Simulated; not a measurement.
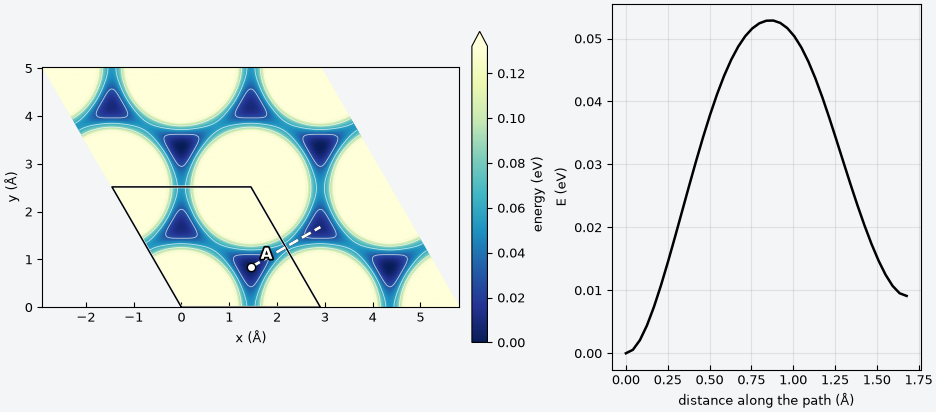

Si on a Ti(111) slab cut from the Fm-3m phase, its upper half relaxed before the scan (3 atoms of substrate and one adsorbate in a 1 × 1 cell). 
- Si is moved over the surface cell; relaxed at each place: the height of the adsorbate's atoms; substrate rigid; the origin of the map has the adsorbate above Ti3.
- Places are given modulo a cell vector. The map is drawn in real space over the plane of the surface.
- Grid: 6 × 6 points; 10 points were computed and 26 follow by symmetry.
- Energies are in eV, from the lowest grid point.
- With one adsorbate in each 1 × 1 cell, its nearest image is 2.9 Å away, so neighbouring adsorbates interact.
- Method: DFT PBE, scalar-relativistic, plane waves, PAW. Settings: cutoff 420 eV, k-mesh 9×9×1, gaussian smearing 0.1 eV, no spin polarisation.

In the figure: a smooth colour map with a few white contour lines, a line along the lowest path, the outline of one cell of the 2 × 2 shown, one colour for all values above the top of the scale, the energy along the path at the right, the start A. Between grid points the surface is interpolated.

Describe the path and its barrier.

Answer. The easiest path leads from the well at a threefold hollow over a third-layer Ti atom, (4/6, 2/6) of the cell vectors to the well at a threefold hollow over a second-layer Ti atom, (2/6, 4/6) of the cell vectors, about 0.0091 eV higher. Its highest point lies about 0.053 eV above the bottom of the first well on the interpolated surface, at a bridge site between two Ti atoms, (0/6, 3/6) of the cell vectors. Seen from the upper well the barrier is about 0.044 eV. This is the barrier on the constrained surface; relaxing the other coordinates would change it.

PAW datasets: the set soft_1.

Run time: the run behind this (4 atoms in its input) took 2.5 min of wall time on one thread of Intel Xeon 6975P-C (Granite Rapids). Launch command: `dft run input.yaml --threads 1 --pin off --max-ram 3072MiB --backend cpu --events-out ev --progress --plain --runs-dir out`. The host was shared, and the program was a development build.
